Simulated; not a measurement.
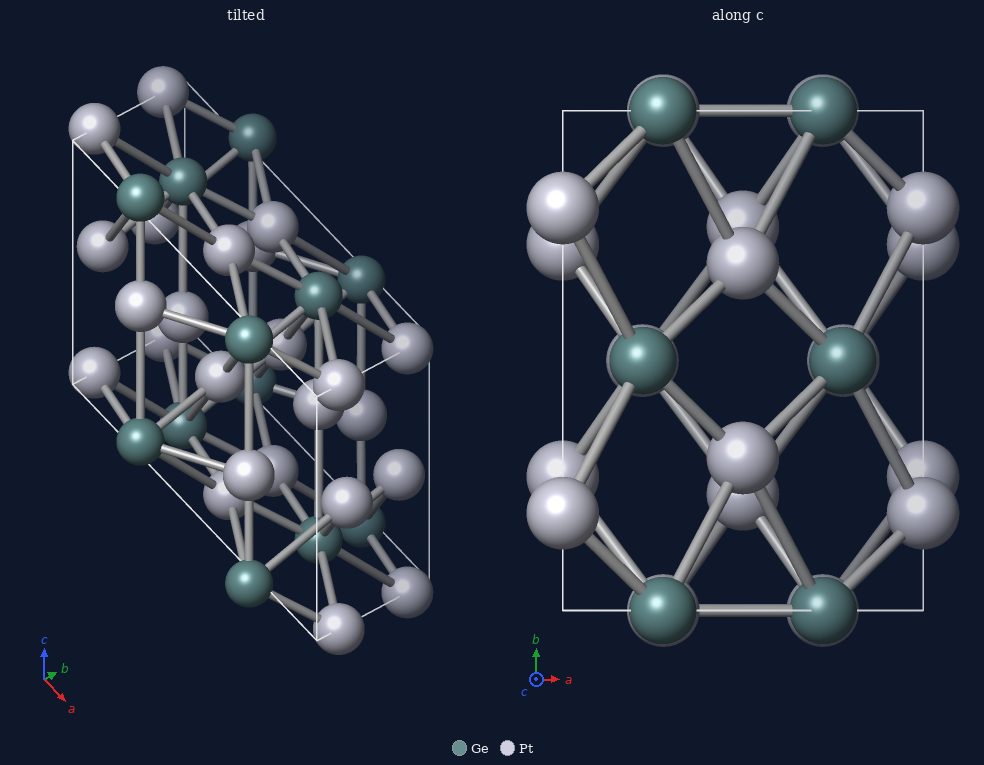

An orthographic ball-and-stick view of the structure, slightly off an axis and along the c axis. One conventional unit cell is outlined, and atoms on its boundary appear in each equivalent place. Cell: a = 7.87 Å, b = 7.89 Å, c = 5.48 Å, α = 90.00°, β = 133.69°, γ = 90.00°.

Origin of the cell: a structure listed in the Materials Project. Earlier steps of the study, as a rule a relaxation of our own, may have changed the cell and positions, so they can lie some per cent off the listed ones. It was the input of a calculation with the program.

Q: Describe the arrangement of the atoms.

A: The formula is GePt3. Space group: C2/m (No. 12). Lattice: base-centred monoclinic. The cell comprises 4 formula units: 4 Ge, 12 Pt.

Theory: DFT r2SCAN, scalar-relativistic, plane waves, PAW. Numerical settings: a kinetic-energy cutoff of 500 eV, k-points about 0.17 Å⁻¹ apart, Gaussian smearing of 0.1 eV, no spin polarisation.

Q: Is it conducting or gapped at this level?

A: A metal: bands cross the Fermi level.

Q: What does a Bader analysis give?

A: Ge +0.92 e; Pt -0.33 to -0.29 e.

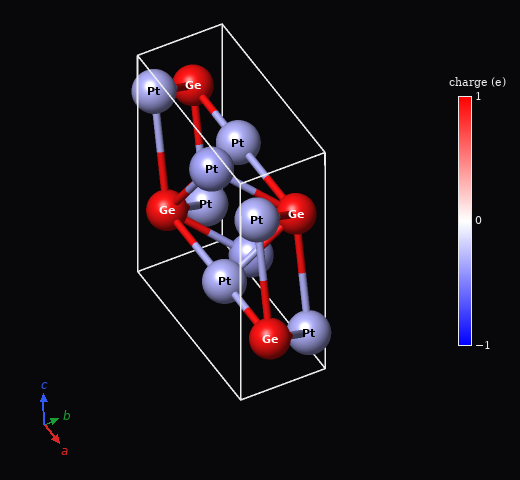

The atoms coloured by those charges. The run's cell of 8 atoms is drawn in a reduced setting, so axes and origin can differ from the first picture.

Q: Is this an equilibrium geometry for the method given?

A: Yes. All forces vanish to within 0.01 eV/Å. The pressure is 0.0 GPa, close to zero.

Timing: the r2SCAN single point behind this (8 atoms in its input) took 4 min on 2 threads of virtual AMD Turin (Zen 5), with a peak memory of 4.2 GiB. Command: `dft run input.yaml --threads 2 --pin off --max-ram 5120MiB --backend cpu --events-out ev --progress --plain --runs-dir out`. The host was shared, so the time is rough. The program was a development build.
